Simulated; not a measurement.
**Ti5Si3: density, localisation and related maps**

```
Ti Si
1.0
     7.40368    0.00000    0.00000
    -3.70184    6.41177    0.00000
     0.00000    0.00000    5.06832
Ti Si
10 6
Direct
  0.33333 0.66667 0.00000
  0.66667 0.33333 0.50000
  0.66667 0.33333 0.00000
  0.33333 0.66667 0.50000
  0.24965 0.00000 0.25000
  0.24965 0.24965 0.75000
  0.00000 0.24965 0.25000
  0.75035 0.00000 0.75000
  0.75035 0.75035 0.25000
  0.00000 0.75035 0.75000
  0.60762 0.00000 0.25000
  0.60762 0.60762 0.75000
  0.00000 0.60762 0.25000
  0.39238 0.00000 0.75000
  0.39238 0.39238 0.25000
  0.00000 0.39238 0.75000
```

Space group P6₃/mcm; computed without spin polarisation.

Level of theory: DFT PBEsol, scalar-relativistic, plane waves, PAW.

Core electrons are frozen (PAW), and the valence fields are smoothed inside the atomic spheres.

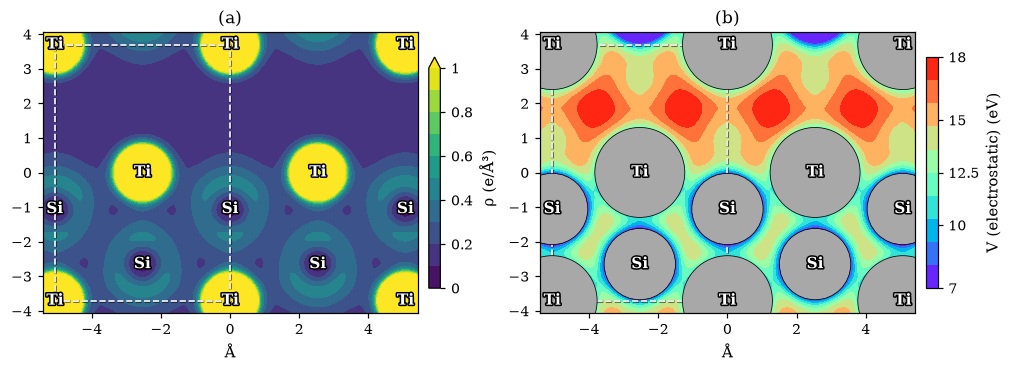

Figure 1. (a) valence electron density; (b) electrostatic potential energy of an electron on the (11̄0) plane of the conventional cell. Grey discs cover the atomic cores in the potential map.

What do the fields say about this system?

Answer. The plane passes through Ti and Si nuclei. Ti–Si (2.65 Å): the density is about 0.29 e/Å³ at the midpoint. Ti–Si (2.75 Å): ρ at the midpoint is about 0.25 e/Å³. Between the atoms the lowest density in this plane is 0.11 e/Å³. Outside the cores the potential energy rises away from the atoms and is highest about 2.2 Å from the nearest atoms; its zero is arbitrary.

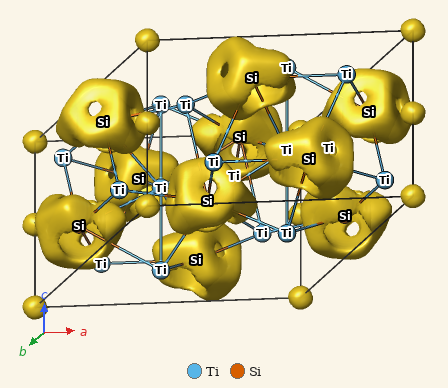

Figure 2. Isosurface of the ELF at 0.7 (yellow), seen at an oblique angle. Only the valence region is drawn (cores and ρ < 0.01 e/Å³ removed). Sticks mark near contacts.

Describe the localisation domains.

Answer. At this value the surface marks out six regions wrapped around Si (the valence shell of each) and two pockets between the atoms, centred on no nucleus (multi-centre or interstitial), counted in one cell of 16 atoms. Regions shared between cells count once.


Ti–Ti (2.53 Å): the ELF is about 0.25 at the midpoint: no localised pair shows between them. Ti–Si (2.55 Å): the ELF peaks at about 0.70 in the valence shell of Si, 0.9 Å from its nucleus, and is about 0.35 at the midpoint.

Does the calculation make it a metal, or give it a gap?

Answer. It has no gap at the Fermi level in this calculation.

Time and hardware: a run of the PBEsol cell relaxation behind this (16 atoms in its input) took 3 min of wall time on 4 threads of Intel Xeon at 2.5 GHz (Skylake/Cascade Lake), with a peak memory of 1.2 GiB. Command: `dft run input.yaml --threads 4 --pin off --max-ram 10240MiB --backend cpu --events-out ev --progress --plain --runs-dir out`. The host was shared, and the program was a development build.
